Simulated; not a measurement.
## CaAl2Si6O16: field-gradient calculation (part 2 of 2)

Continued. System: CaAl2Si6O16 (P1, 25 atoms in the cell). Method: DFT, PBE, plane-wave PAW, default files, scalar-relativistic, no spin polarisation; cutoff 420 eV, 5×3×3 k-mesh, Fermi–Dirac smearing of 0.02 eV. The structure derives from a Materials Project entry.

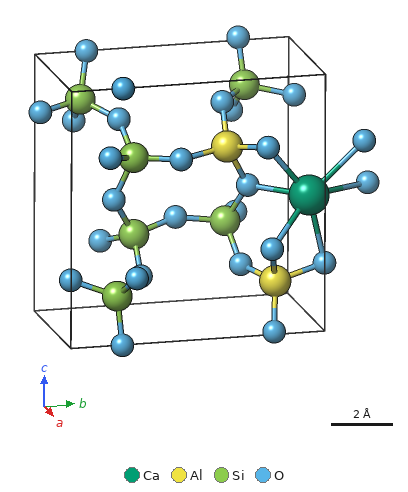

The structure as given in the input (ball-and-stick view of the cell of the calculation, seen slightly off an axis; bonded neighbours outside the cell are drawn too).

## The program's output, continued
```
--- PAW observables at the nuclei: V_zz in 10²¹ V/m², potentials from the cell's mean, atoms counted from 1 ---
  atom   1  Ca V_zz =    +4.148116   η = 0.5394   by run symmetry: allowed   C_q = -4.0923 MHz
            electrostatic potential = -2210.026585 V   contact ρ = 41252.563429 e/Å³
  atom   2  Al V_zz =    +2.048775   η = 0.5200   by run symmetry: allowed   C_q = +7.2624 MHz
            electrostatic potential = -1225.611300 V   contact ρ = 10079.715013 e/Å³
  atom   3  Al V_zz =    +2.561687   η = 0.8134   by run symmetry: allowed   C_q = +9.0806 MHz
            electrostatic potential = -1225.632835 V   contact ρ = 10079.529809 e/Å³
  atom   4  Si V_zz =    +1.217842   η = 0.7598   by run symmetry: allowed
            electrostatic potential = -1353.304613 V   contact ρ = 12801.347267 e/Å³
  atom   5  Si V_zz =    -3.152510   η = 0.4068   by run symmetry: allowed
            electrostatic potential = -1353.383046 V   contact ρ = 12801.905920 e/Å³
  atom   6  Si V_zz =    +1.459552   η = 0.6671   by run symmetry: allowed
            electrostatic potential = -1353.179976 V   contact ρ = 12801.421880 e/Å³
  atom   7  Si V_zz =    +1.433573   η = 0.2487   by run symmetry: allowed
            electrostatic potential = -1353.092226 V   contact ρ = 12801.402722 e/Å³
  atom   8  Si V_zz =    -2.108902   η = 0.7459   by run symmetry: allowed
            electrostatic potential = -1354.328039 V   contact ρ = 12802.073906 e/Å³
  atom   9  Si V_zz =    +3.340927   η = 0.8842   by run symmetry: allowed
            electrostatic potential = -1354.700309 V   contact ρ = 12801.947191 e/Å³
  atom  10  O  V_zz =    +7.593339   η = 0.1211   by run symmetry: allowed   C_q = -4.6966 MHz
            electrostatic potential = -619.233391 V   contact ρ = 2153.509966 e/Å³
  atom  11  O  V_zz =    +5.602112   η = 0.8307   by run symmetry: allowed   C_q = -3.4650 MHz
            electrostatic potential = -618.480568 V   contact ρ = 2154.557919 e/Å³
  atom  12  O  V_zz =   +10.114728   η = 0.0759   by run symmetry: allowed   C_q = -6.2562 MHz
            electrostatic potential = -617.691740 V   contact ρ = 2153.793442 e/Å³
  atom  13  O  V_zz =   +10.032591   η = 0.1651   by run symmetry: allowed   C_q = -6.2054 MHz
            electrostatic potential = -617.683483 V   contact ρ = 2153.318875 e/Å³
  atom  14  O  V_zz =    +8.215056   η = 0.3150   by run symmetry: allowed   C_q = -5.0812 MHz
            electrostatic potential = -618.084165 V   contact ρ = 2154.535151 e/Å³
  atom  15  O  V_zz =    +9.924071   η = 0.0934   by run symmetry: allowed   C_q = -6.1383 MHz
            electrostatic potential = -617.998301 V   contact ρ = 2153.607074 e/Å³
  atom  16  O  V_zz =    +6.601539   η = 0.6386   by run symmetry: allowed   C_q = -4.0832 MHz
            electrostatic potential = -618.340694 V   contact ρ = 2154.471226 e/Å³
  atom  17  O  V_zz =    +7.160107   η = 0.1396   by run symmetry: allowed   C_q = -4.4287 MHz
            electrostatic potential = -618.688153 V   contact ρ = 2154.359288 e/Å³
  atom  18  O  V_zz =    +8.426865   η = 0.5964   by run symmetry: allowed   C_q = -5.2122 MHz
            electrostatic potential = -617.256400 V   contact ρ = 2154.090749 e/Å³
  atom  19  O  V_zz =    +9.320994   η = 0.2821   by run symmetry: allowed   C_q = -5.7652 MHz
            electrostatic potential = -617.868990 V   contact ρ = 2154.342587 e/Å³
  atom  20  O  V_zz =    +8.203331   η = 0.6157   by run symmetry: allowed   C_q = -5.0739 MHz
            electrostatic potential = -617.382617 V   contact ρ = 2154.372657 e/Å³
  atom  21  O  V_zz =   +10.810389   η = 0.0747   by run symmetry: allowed   C_q = -6.6865 MHz
            electrostatic potential = -617.518322 V   contact ρ = 2152.981766 e/Å³
  atom  22  O  V_zz =    +6.242231   η = 0.7334   by run symmetry: allowed   C_q = -3.8610 MHz
            electrostatic potential = -618.605651 V   contact ρ = 2154.397278 e/Å³
  atom  23  O  V_zz =    +6.469429   η = 0.2711   by run symmetry: allowed   C_q = -4.0015 MHz
            electrostatic potential = -619.451400 V   contact ρ = 2154.668674 e/Å³
  atom  24  O  V_zz =    +6.657242   η = 0.2090   by run symmetry: allowed   C_q = -4.1176 MHz
            electrostatic potential = -619.303741 V   contact ρ = 2154.669966 e/Å³
  atom  25  O  V_zz =    +5.892620   η = 0.6859   by run symmetry: allowed   C_q = -3.6447 MHz
            electrostatic potential = -618.656119 V   contact ρ = 2154.246984 e/Å³
--- Band table (eV; the first three rows and the last of 23) ---
  k-point 0: bands = ["-36.8580", "-18.1207", "-18.0287", "-17.9824", "-17.8115", "-17.3674", "-16.9574", "-16.4654", "-16.2942", "-16.2383", "-16.1425", "-16.0260", "-15.7433", "-15.4425", "-15.3147", "-15.1508", "-14.9477", "-14.6763", "-14.4972", "-14.3842", "-7.6551", "-6.5078", "-5.4971", "-5.2708", "-4.7034", "-4.2708", "-4.0428", "-3.9650", "-3.8785", "-3.4411", "-3.0876", "-2.9007", "-2.6372", "-2.0714", "-2.0628", "-1.9322", "-1.8203", "-1.8007", "-1.5867", "-1.3801", "-1.2159", "-1.1685", "-0.9656", "-0.8359", "-0.6229", "-0.6072", "-0.5146", "-0.3296", "-0.2653", "-0.1239", "-0.0781", "-0.0005", "0.0995", "0.2497", "0.3334", "0.3566", "0.4294", "0.6589", "0.6963", "0.7693", "0.8147", "1.0116", "1.0869", "1.2546", "1.3663", "1.5262", "1.7963", "1.9659", "6.5120", "7.9551", "8.2635", "8.5077", "8.7382", "8.9372", "9.1712", "9.2256", "9.7192", "9.9551", "10.1075", "10.1576", "10.6156", "10.7304", "10.8029", "10.9738", "11.0839", "11.2816", "11.3525", "11.6276", "11.8785", "12.0830", "12.1665", "12.3930", "12.6926"]
  k-point 1: bands = ["-36.8580", "-18.1184", "-18.0330", "-17.9790", "-17.7484", "-17.5369", "-16.7399", "-16.4963", "-16.3243", "-16.2579", "-16.2033", "-16.0270", "-15.6978", "-15.4885", "-15.3020", "-15.1665", "-14.8986", "-14.6722", "-14.5049", "-14.3986", "-7.4464", "-6.9049", "-5.3466", "-5.0948", "-4.7165", "-4.3695", "-4.1561", "-4.0073", "-3.8046", "-3.4436", "-3.0785", "-2.9045", "-2.5505", "-2.1245", "-2.0607", "-1.9634", "-1.8169", "-1.7821", "-1.5521", "-1.3072", "-1.2041", "-1.1491", "-1.0108", "-0.8290", "-0.6591", "-0.6113", "-0.4657", "-0.3342", "-0.2200", "-0.1519", "-0.1151", "0.0085", "0.1653", "0.2223", "0.2956", "0.3749", "0.4762", "0.6334", "0.7026", "0.7725", "0.8323", "0.9717", "1.0797", "1.2183", "1.2869", "1.5566", "1.8062", "1.8831", "6.8316", "7.7743", "8.1931", "8.3611", "8.6344", "8.7903", "9.1510", "9.4626", "9.8088", "9.9739", "10.0798", "10.3445", "10.5664", "10.8490", "10.9407", "11.0208", "11.1680", "11.2669", "11.3874", "11.6546", "11.8593", "11.9768", "12.1392", "12.3470", "12.4138"]
  k-point 2: bands = ["-36.8580", "-18.1307", "-18.0296", "-17.9806", "-17.7886", "-17.3781", "-16.9575", "-16.4635", "-16.3443", "-16.2410", "-16.1442", "-16.0259", "-15.6383", "-15.4129", "-15.3566", "-15.1968", "-14.9456", "-14.6756", "-14.4979", "-14.3850", "-7.6331", "-6.4766", "-5.6542", "-5.1010", "-4.8895", "-4.2735", "-4.0717", "-3.9309", "-3.7844", "-3.4226", "-3.0430", "-2.9183", "-2.6371", "-2.1078", "-2.0639", "-1.9552", "-1.7964", "-1.7697", "-1.5577", "-1.3270", "-1.1800", "-1.1169", "-0.9577", "-0.8354", "-0.6502", "-0.5694", "-0.4866", "-0.4063", "-0.3573", "-0.1748", "-0.1156", "0.0325", "0.1375", "0.2034", "0.2803", "0.3352", "0.4409", "0.6245", "0.7199", "0.7512", "0.8444", "1.0411", "1.0714", "1.2545", "1.3784", "1.5313", "1.7767", "1.9703", "6.8496", "7.7870", "8.2783", "8.4068", "8.5004", "8.8008", "8.9895", "9.4239", "9.8768", "9.9333", "10.1664", "10.4667", "10.5591", "10.6233", "10.8468", "11.0364", "11.1538", "11.3208", "11.4051", "11.6595", "11.8682", "12.0434", "12.3084", "12.3486", "12.5402"]
  k-point 22: bands = ["-36.8579", "-18.0703", "-18.0308", "-17.9822", "-17.5106", "-17.3649", "-16.9998", "-16.7606", "-16.3185", "-16.2348", "-16.1948", "-16.1193", "-15.5291", "-15.4452", "-15.3169", "-15.2038", "-14.9633", "-14.7025", "-14.6103", "-14.4348", "-6.9699", "-6.4707", "-5.6924", "-5.4334", "-4.8136", "-4.5420", "-3.9259", "-3.7727", "-3.6099", "-3.5747", "-3.0375", "-2.9657", "-2.4632", "-2.2524", "-2.0745", "-1.9804", "-1.8544", "-1.7124", "-1.6092", "-1.3939", "-1.2704", "-1.0953", "-0.9119", "-0.8498", "-0.6779", "-0.6148", "-0.5125", "-0.4419", "-0.3540", "-0.2133", "-0.1424", "-0.0218", "0.0611", "0.2345", "0.2861", "0.3922", "0.4640", "0.5330", "0.7125", "0.8163", "0.9073", "1.0488", "1.1504", "1.2752", "1.4662", "1.5329", "1.6310", "1.8244", "8.0133", "8.1443", "8.3861", "8.6296", "8.8109", "9.1296", "9.2857", "9.5897", "9.8066", "9.9641", "10.1602", "10.3218", "10.4970", "10.8106", "10.9056", "11.0574", "11.2048", "11.3495", "11.4626", "11.5303", "11.6553", "11.8232", "11.8917", "12.0491", "12.1065"]
--- Löwdin populations: 25 sites ---
  site symbol       q [e]
     0     Ca      8.1780
     1     Al      1.6214
     2     Al      1.6306
     3     Si      2.2326
     4     Si      2.2520
     5     Si      2.2213
     6     Si      2.2273
     7     Si      2.2715
     8     Si      2.2596
     9      O      6.8446
    10      O      6.9110
    11      O      6.7769
    12      O      6.8041
    13      O      6.8064
    14      O      6.7873
    15      O      6.8952
    16      O      6.8324
    17      O      6.8375
    18      O      6.7779
    19      O      6.8303
    20      O      6.7831
    21      O      6.9013
    22      O      6.8375
    23      O      6.8372
    24      O      6.9182
  spilling = 0.012682 (of n_electrons = 136.000000)
```

## File populations.tsv
```
# site	symbol	l	j	q
# orbitals = lowdin
# n_electrons = 136.000000
# spilling = 0.012682
0	Ca	0_3S	-	1.982681
0	Ca	0_4S	-	0.210515
0	Ca	1_3P	-	5.984816
1	Al	0_3S	-	0.503197
1	Al	1_3P	-	1.118157
2	Al	0_3S	-	0.501809
2	Al	1_3P	-	1.128786
3	Si	0_3S	-	0.700281
3	Si	1_3P	-	1.532365
4	Si	0_3S	-	0.707889
4	Si	1_3P	-	1.544077
5	Si	0_3S	-	0.702098
5	Si	1_3P	-	1.519153
6	Si	0_3S	-	0.702373
6	Si	1_3P	-	1.524950
7	Si	0_3S	-	0.707232
7	Si	1_3P	-	1.564253
8	Si	0_3S	-	0.699372
8	Si	1_3P	-	1.560227
9	O	0_2S	-	1.600579
9	O	1_2P	-	5.244029
10	O	0_2S	-	1.656110
10	O	1_2P	-	5.254843
11	O	0_2S	-	1.608458
11	O	1_2P	-	5.168418
12	O	0_2S	-	1.601307
12	O	1_2P	-	5.202789
13	O	0_2S	-	1.630766
13	O	1_2P	-	5.175648
14	O	0_2S	-	1.604188
14	O	1_2P	-	5.183147
15	O	0_2S	-	1.648412
15	O	1_2P	-	5.246761
16	O	0_2S	-	1.622049
16	O	1_2P	-	5.210392
17	O	0_2S	-	1.634925
17	O	1_2P	-	5.202556
18	O	0_2S	-	1.622026
18	O	1_2P	-	5.155874
19	O	0_2S	-	1.640136
19	O	1_2P	-	5.190166
20	O	0_2S	-	1.589276
20	O	1_2P	-	5.193811
21	O	0_2S	-	1.649695
21	O	1_2P	-	5.251648
22	O	0_2S	-	1.630331
22	O	1_2P	-	5.207192
23	O	0_2S	-	1.632141
23	O	1_2P	-	5.205040
24	O	0_2S	-	1.648578
24	O	1_2P	-	5.269667
```

## Results in brief

```tsv
quantity	value
outcome	converged
space group (tolerance 0.01 Å)	P1 (1)
electrons treated	136
free energy	−15817.5125 eV
Fermi energy	4.256 eV
gap on the k-point mesh	4.54 eV
pressure	−0.17 GPa
field gradient V_zz (10²¹ V/m²)	Ca 4.15, Al 2.05, Al 2.56, Si 1.22, Si −3.15, Si 1.46, Si 1.43, Si −2.11 (the first 8 of 25 sites)
largest force (length of the vector)	0.108 eV/Å
hardware	1 thread of Arm Neoverse V1, 24 GiB of memory available, shared host
wall time	2.9 min
peak memory	0.89 GiB
```
